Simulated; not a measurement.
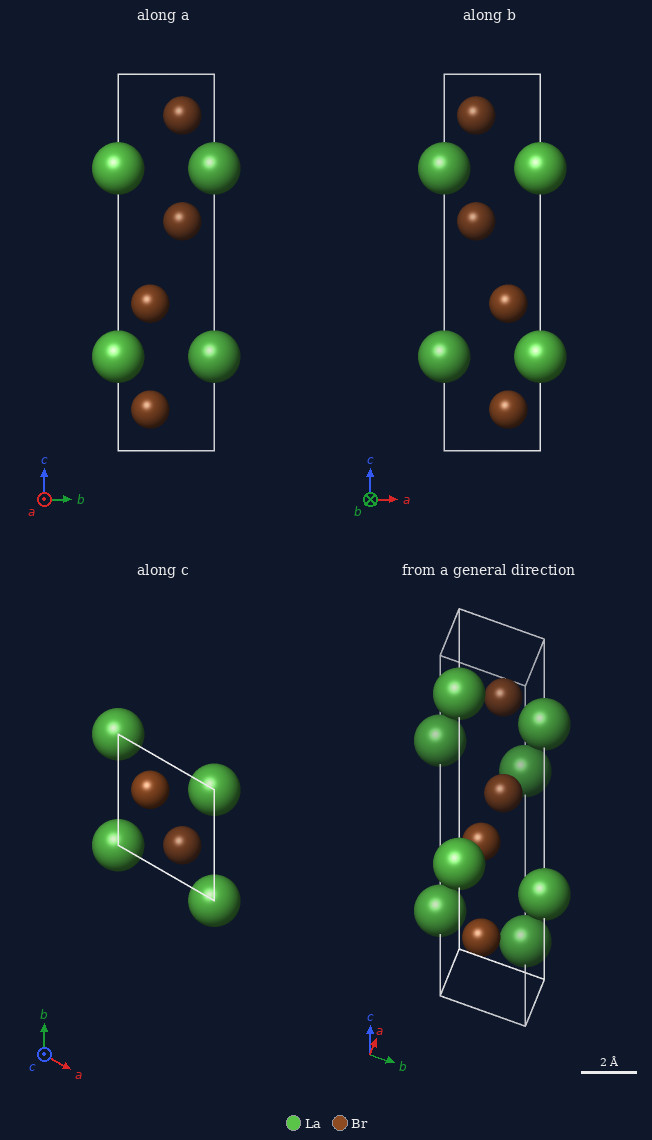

Drawn in the spheres-only manner and seen along the a axis, along the b axis, along the c axis and from a general direction. The box is the conventional unit cell; atoms on or close to its faces, edges and corners are drawn wherever they repeat.

**What is the formula unit?**

LaBr2. The cell holds 2 La, 4 Br, counting shared atoms by their share.

**State the lattice type.**

Primitive hexagonal.

**Space group?**

P6_3/mmc (No. 194), with La on 2b and Br on 4f.

**Identify the structure type.**

2H-NbSe₂ type.

The structure is a structure as deposited in the Crystallography Open Database, scaled to 100.5 % of the listed volume; no relaxation was done. The program was used for an electronic-structure calculation on it.

Cost: the run behind this (6 atoms in its input) needed 87 s (wall time) on one thread (processor not recorded). The program was a development build.
